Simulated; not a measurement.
A series of calculations on Cu3Pd

**1. Relaxation**

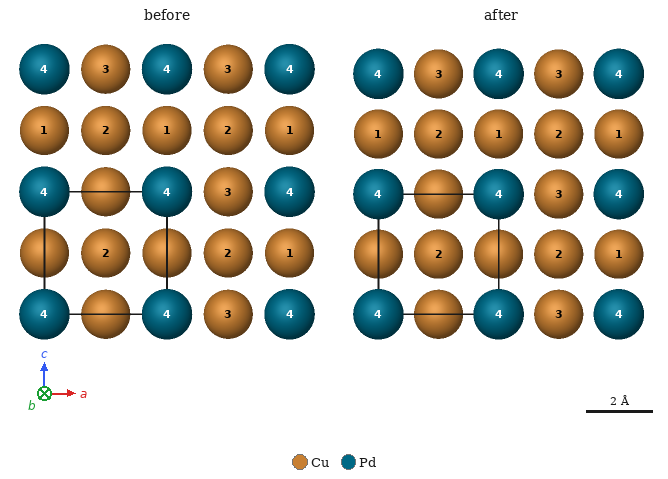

The structure of solid Cu3Pd (set up in Pm-3m) (coarse preliminary run) before (left) and after (right) a relaxation, at one scale.

The picture is a spheres-only view of the cell of the calculation, repeated 2 × 1 × 2 with one cell outlined, seen along the b axis.

These are results of DFT PBEsol, scalar-relativistic, plane waves, PAW, not measurements.

Input file:
```yaml
crystal:
  lattice:
    - [3.722, 0.0, 0.0]
    - [0.0, 3.722, 0.0]
    - [0.0, 0.0, 3.722]
  atoms:
    - { symbol: Cu, position: [0.0, 0.5, 0.5] }
    - { symbol: Cu, position: [0.5, 0.0, 0.5] }
    - { symbol: Cu, position: [0.5, 0.5, 0.0] }
    - { symbol: Pd, position: [0.0, 0.0, 0.0] }
basis:
  ecutwfc: 420
kpoints:
  mp_grid: { grid: [6, 6, 6] }
hamiltonian:
  xc: pbesol
scf:
  occupations: { method: gaussian, width: 0.1 }
output:
  forces: true
  stress: true
  eigenvalues: true
relax:
  adjacent_minimum: "off"
  f_tol: 0.05
  max_steps: 80
  cell: { stress_tol: 0.5 }
```

Command:
```bash
dft run input.yaml --threads 1 --pin off --max-ram 2560MiB --backend cpu --events-out ev --progress --plain --runs-dir out
```

Q: Summarise the run.

A: No atom moves by more than 0.005 Å relative to the cell. The volume changes by −5.6 %, with a = b = c 3.722 → 3.651 Å (−1.9 %). Some distances before and after: Cu1–Cu2 2.632 → 2.581 Å, Cu1–Pd4 2.632 → 2.581 Å. The space group stays Pm-3m (No. 221). Over 2 accepted moves (3 points after the start) the energy falls by 20.2 meV per atom. All forces vanish by symmetry, so only the cell relaxes. The pressure goes from −8.65 to 0.30 GPa. At 1 point the geometry stayed and the basis and grid were re-selected for the new cell (energy shift of 0.5 meV per atom at most each time).

**2. A change**

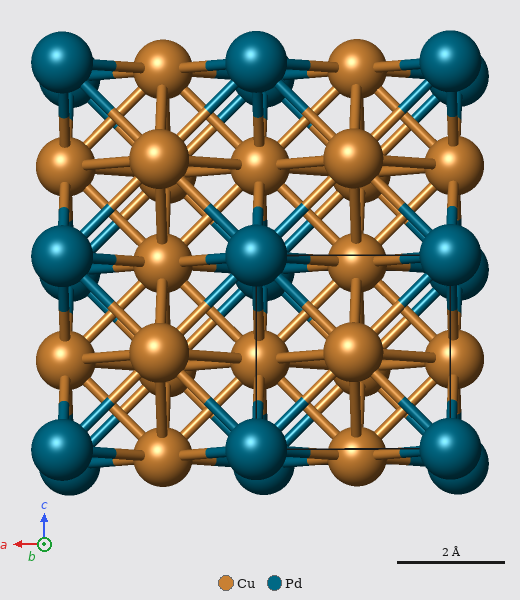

Reference structure: crystalline Cu3Pd (set up in Pm-3m). The picture is a ball-and-stick view of the cell of the calculation, repeated 2 × 1 × 2 with one cell outlined, seen from a free direction.

Method: DFT PBEsol, scalar-relativistic, plane waves, PAW. (plane-wave cutoff 420 eV; k-point mesh 12 × 12 × 12; occupations gaussian; smearing width 0.1 eV; no spin polarisation)

Change: The crystal is put under a hydrostatic pressure of 50 GPa. Cell and atoms are relaxed at that pressure.

### Predict the response.

It costs 260 meV per atom. Pressure: 0.0 GPa before, 50.0 GPa after. Cell: a = b = c 3.654 → 3.443 Å (−5.8 %). Volume −16.4 %. No atom moves by more than 0.005 Å relative to the cell. Among the bonded contacts that change: Cu–Pd 2.584 → 2.434 Å, Cu–Cu 2.584 → 2.434 Å. The space group stays Pm-3m (No. 221).

Drawn alike, the variant:

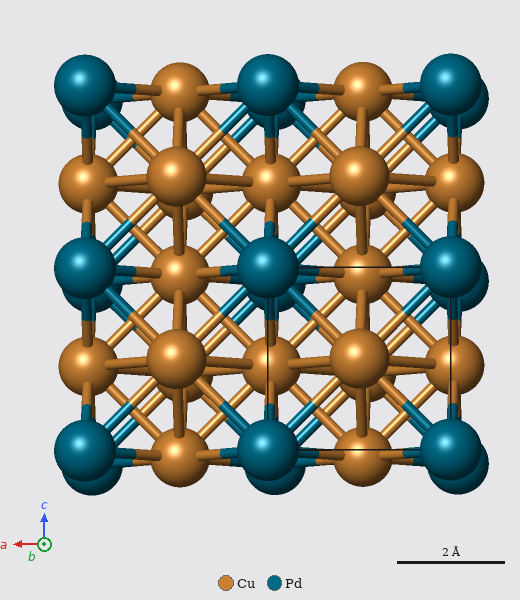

**3. Series**

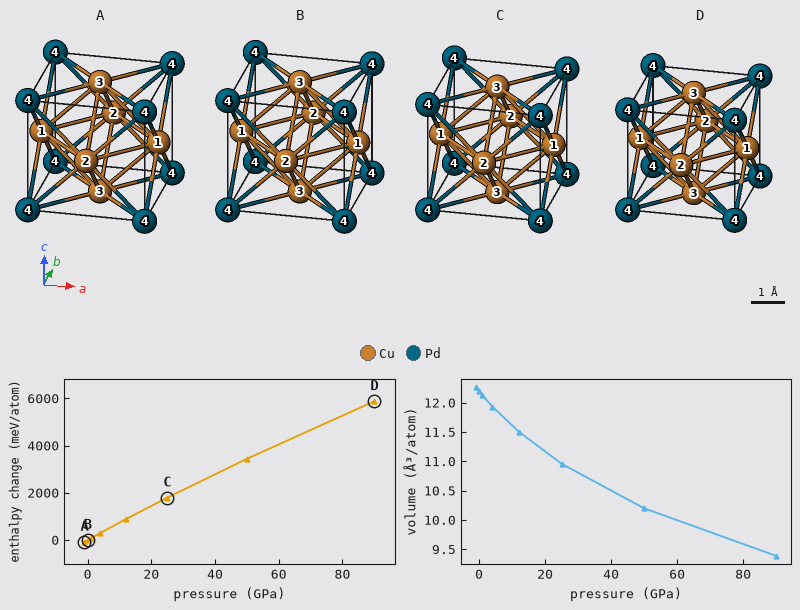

Members of a series of calculations on a crystal of Cu$_{3}$Pd (set up in Pm-3m), marked on the first curve. A ball-and-stick model of the cell of the calculation, seen from a free direction.

Method: DFT PBEsol, scalar-relativistic, plane waves, PAW. Settings: plane-wave cutoff 420 eV; k-point mesh 12 × 12 × 12; occupations gaussian; smearing width 0.1 eV; no spin polarisation.

Describe the series.

The structure is relaxed at several pressures. A (pressure −1.0 GPa): enthalpy change −76.3 meV/atom, volume 12.27 Å³ per atom. B (pressure 0.0 GPa): enthalpy change 0.0 meV/atom, volume 12.20 Å³ per atom. C (pressure 25.0 GPa): enthalpy change 1797 meV/atom, volume 10.96 Å³ per atom. D (pressure 90.0 GPa): enthalpy change 5882 meV/atom, volume 9.39 Å³ per atom. The rest compares A with D. The drawn cell changes as follows: a = b = c 3.661 → 3.349 Å (−8.5 %); the volume changes by −23.5 %. Some distances before and after: Cu–Pd 2.589 → 2.368 Å, Cu–Cu 2.589 → 2.368 Å.

Cost: 9 of the runs behind this (inputs of 4 atoms) needed 12 to 43 s of wall time each (median 37 s), on one thread of Arm Neoverse V1 or Arm Neoverse V2. The hosts were shared with other jobs. The program was a development build.
